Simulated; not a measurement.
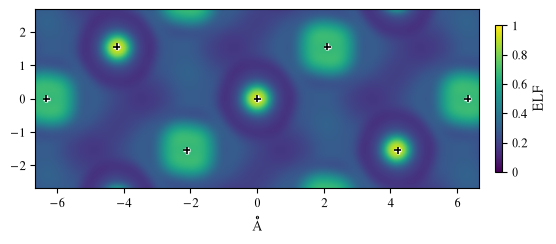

The ELF on a plane through atoms (crosses mark nuclei in the plane).

These are results of DFT PBE, scalar-relativistic, plane waves, PAW, not measurements.

Candidates:
A. Cs, a = 5.46 Å, b = 5.46 Å, c = 9.04 Å, α = 90.00°, β = 90.00°, γ = 120.00°. Space group P6₃/mmc; a structure from a database of computed crystals, not necessarily the ambient phase.
B. CuPt, a = 2.69 Å, b = 2.69 Å, c = 12.63 Å, α = 90.00°, β = 90.00°, γ = 120.00°. Space group R-3m; a structure from a database of computed crystals, not necessarily the ambient phase; changed on purpose from its base cell (volume × 0.94, shape and atoms relaxed); computed pressure about 14 GPa in this cell; computed without spin polarisation.

Which system is this?

Answer. Candidate B: CuPt on the (110) plane of the conventional cell, which holds Cu and Pt. Cu–Pt (2.62 Å): the ELF is about 0.25 at the midpoint (no shared electron pair shows on this line).

Wall times with 2 atoms in the input: PBE cell relaxation, 36 s on one thread of Arm Neoverse V1; PBE fixed-volume relaxation, 92 s on one thread of Arm Neoverse V2. This isn't a like-for-like benchmark. The hosts were shared, so the times are rough. The program was a development build.
